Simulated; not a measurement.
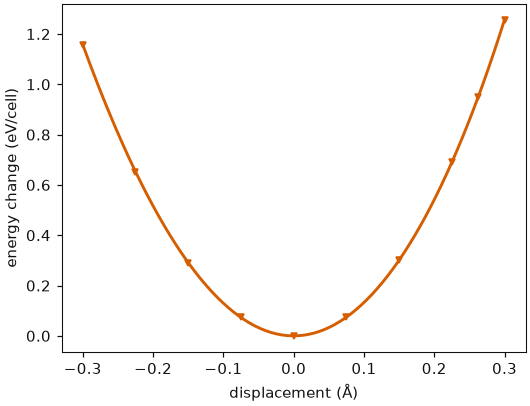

The figure shows the energy change against displacement for MoS₂, space group P-6m2 (No. 187).

Structure:
```
CELL_PARAMETERS angstrom
6.29945 0.00000 0.00000
-3.14972 5.45548 0.00000
0.00000 0.00000 6.64754
ATOMIC_POSITIONS crystal
Mo 0.50000 0.50000 0.00000
Mo 0.50000 0.00000 0.00000
Mo 0.00000 0.50000 0.00000
Mo 0.00000 0.00000 0.00000
S 0.16667 0.33333 0.23567
S 0.16667 0.83333 0.23567
S 0.66667 0.33333 0.23567
S 0.66667 0.83333 0.23567
S 0.16667 0.33333 0.76433
S 0.16667 0.83333 0.76433
S 0.66667 0.33333 0.76433
S 0.66667 0.83333 0.76433
```

Calculation: one atom of a crystal moved along a line, all else fixed, by plane-wave density functional theory with PAW datasets, free energies less that of the undisturbed cell, pressure positive in compression; scalar-relativistic. Level: PBE with D3(BJ), no spin polarisation.

```
       setting                                               value
   wave cutoff                                              420 eV
        k mesh                                               6×6×4
   occupations                                            Gaussian
smearing width                                             0.05 eV
       k shift                              (0, 0, 0) (mesh steps)
         start                                             relaxed
    moved atom                                                   1
     direction  (-0.6561, -0.3788, 0.6527) (Cartesian unit vector)
```

From this curve and the settings, what does the calculation give for the force along the direction (sum over moved atoms), pressure and gap on the k mesh at the same points?

The force along the direction (sum over moved atoms) falls from 7.7 eV/Å at displacement −0.3000 Å to −8.9 eV/Å at 0.3000 Å, and changes sign near 0.000 Å. The pressure goes from 1.876 GPa at displacement −0.3000 Å to 2.068 GPa at 0.3000 Å, not monotonically, with a low of −0.007 GPa at 0.0000 Å. The gap on the k mesh stays open and runs from 0.738 eV at displacement −0.3000 Å to 0.674 eV at 0.3000 Å, with its largest value, 1.207 eV, at 0.0000 Å.

| displacement (Å) | force along the direction (sum over moved atoms) (eV/Å) | pressure (GPa) | gap on the k mesh (eV) |
| --- | --- | --- | --- |
| −0.3000 | 7.7 | 1.876 | 0.738 |
| −0.2250 | 5.8 | 1.060 | 0.883 |
| −0.1500 | 3.9 | 0.471 | 1.020 |
| −0.0750 | 1.9 | 0.114 | 1.139 |
| 0.0000 | 0.0 | −0.007 | 1.207 |
| 0.0750 | −2.0 | 0.116 | 1.130 |
| 0.1500 | −4.1 | 0.493 | 0.995 |
| 0.2250 | −6.3 | 1.137 | 0.838 |
| 0.2625 | −7.5 | 1.565 | 0.756 |
| 0.3000 | −8.9 | 2.068 | 0.674 |

Time and hardware: 10 of the runs behind this (PBE+D3(BJ) single point; inputs of 12 atoms) took 7.6 to 23 s of wall time each (median 15 s), on one thread of AMD EPYC 9R45 (Zen 5). Launch command: `dft run input.yaml --threads 1 --pin off --max-ram 2560MiB --backend cpu --events-out ev --progress --plain --runs-dir out`. The hosts were shared, and the program was a development build.
